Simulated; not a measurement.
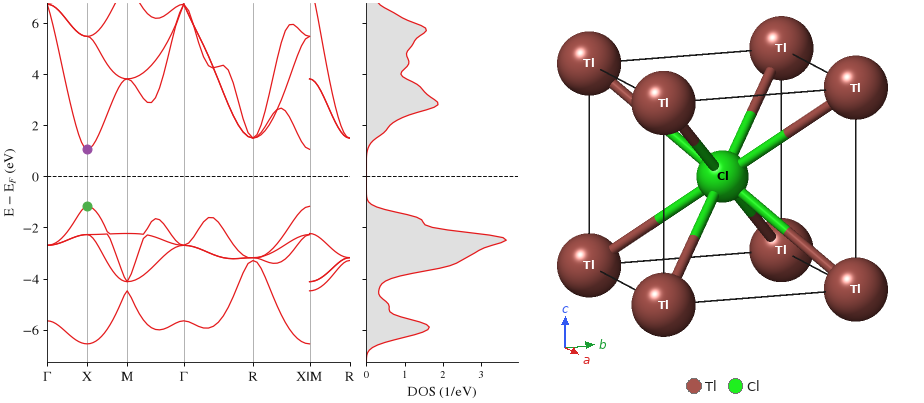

Band structure and density of states of CsCl-type TlCl, space group Pm-3m (No. 221), 2 atoms in the cell (cubic a = 3.834 Å), beside the structure. Level of theory: RPBE, built-in PAW, no spin polarisation, no spin-orbit coupling, 7×7×7 k mesh, 420 eV cutoff. Energies are counted from the Fermi level. The DOS curve is built from the levels of the k mesh with Gaussians 0.55 eV wide, which also blur the band edges; ripples of that width can come from the mesh.

The bands leave a gap. The gap along this path is 2.23 eV and direct: both edges lie at X. The top valence level at X is a single band, not degenerate (spin aside). The top valence band spans 2.0 eV and the lowest conduction band 5.7 eV. The direct gaps are 4.68 eV at R, 6.05 eV at M and 2.23 eV at X.

Spin-orbit coupling is left out, which matters for Tl. The PAW data sets were made with another functional. The cell is at 4 GPa in this functional.

Timing: the RPBE band structure behind this (2 atoms in its input) took 2.7 s of wall time on 2 threads of Intel Xeon at 2.5 GHz (Skylake/Cascade Lake), with a peak memory of 0.34 GiB. The host was shared, so the time is rough. The program was a development build.
